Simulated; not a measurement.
```
CELL_PARAMETERS angstrom
3.86794 0.00000 0.00000
0.00000 3.86794 0.00000
0.00000 0.00000 5.53456
ATOMIC_POSITIONS crystal
Ca 0.00000 0.00000 0.00000
Ca 0.50000 0.50000 0.50000
F 0.00000 0.50000 0.25000
F 0.50000 0.00000 0.75000
F 0.50000 0.00000 0.25000
F 0.00000 0.50000 0.75000
```

Space group I4/mmm; a structure from a database of computed crystals, not necessarily the ambient phase; changed on purpose from its base cell (band edges of the strained film's bulk).

These are results of an electronic-structure code, DFT PBE, scalar-relativistic, plane waves, PAW, not measurements.

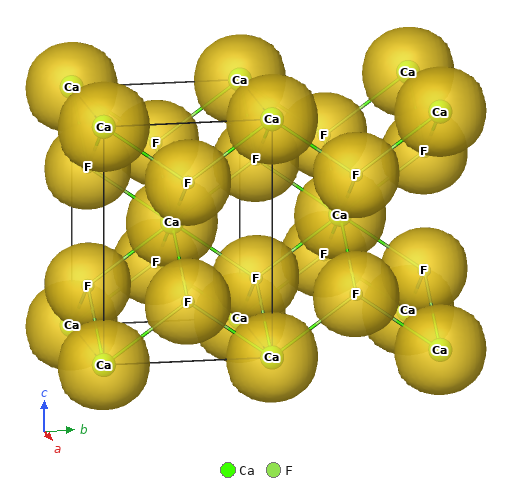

CaF2. Isosurface of the valence electron density at 0.3 e/Å³ (yellow), seen slightly off an axis. Sticks mark near contacts.

In a PAW calculation such maps are meaningful between the atoms, not at the nuclei.

What does this surface tell about the bonding?

Answer. At this value the density breaks into separate islands; it holds about 85 % of the electrons treated as valence (semicore included). It bridges none of the near contacts. It is pinched off along the shortest Ca–F (2.38 Å) contacts. On the grid the lowest density along these lines, outside the cores, is 0.22 e/Å³ (Ca–F, 2.38 Å).

Does the calculation make it a metal, or give it a gap?

Answer. It is gapped, with a Kohn–Sham gap of 7.2 eV on the k-point mesh, an upper bound to the gap of this method.

The PBE single point behind this (3 atoms in its input) took 6.9 s of wall time on 4 threads of Intel Xeon at 2.5 GHz (Skylake/Cascade Lake), with a peak memory of 0.41 GiB. Launch command: `dft run input.yaml --threads 4 --pin off --max-ram 8192MiB --backend cpu --events-out ev --progress --plain --runs-dir out`. The host was shared, and the program was a development build.
